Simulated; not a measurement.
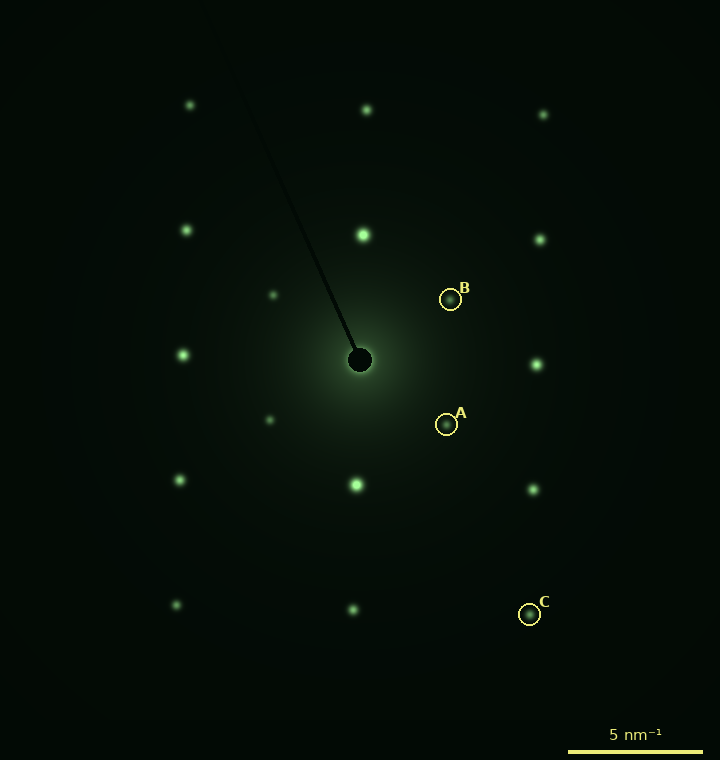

Computed electron diffraction pattern, 80 kV, single scattering only, B = 0.8 Å². The zone axis points towards the electron source and the pattern is seen from the source side.

MgO, space group Fm-3m (No. 225), a = 4.27 Å. Structure: the input geometry of an electronic-structure calculation (not necessarily at equilibrium).

```json
{"atom": "Mg", "site": "4a", "symmetry": "m-3m", "x": "0.0000", "y": "0.0000", "z": "0.0000"}
{"atom": "O", "site": "4b", "symmetry": "m-3m", "x": "0.5000", "y": "0.0000", "z": "0.0000"}
```

Spot A is indexed -1 1 -1 and spot B -1 1 1.

What are the indices of the remaining marked spot?

Answer. C = 3A − B = -2 2 -4 (d = 0.871 Å).

Give [uvw].

Answer. The cross product of A and B is parallel to [110]; every spot obeys hu + kv + lw = 0.

Timing: the calculation behind this (2 atoms in its input) needed 1.1 s of wall time on 2 threads of Arm Neoverse V1, with a peak memory of 0.31 GiB. The host was shared, so the time is rough. The program was a development build.
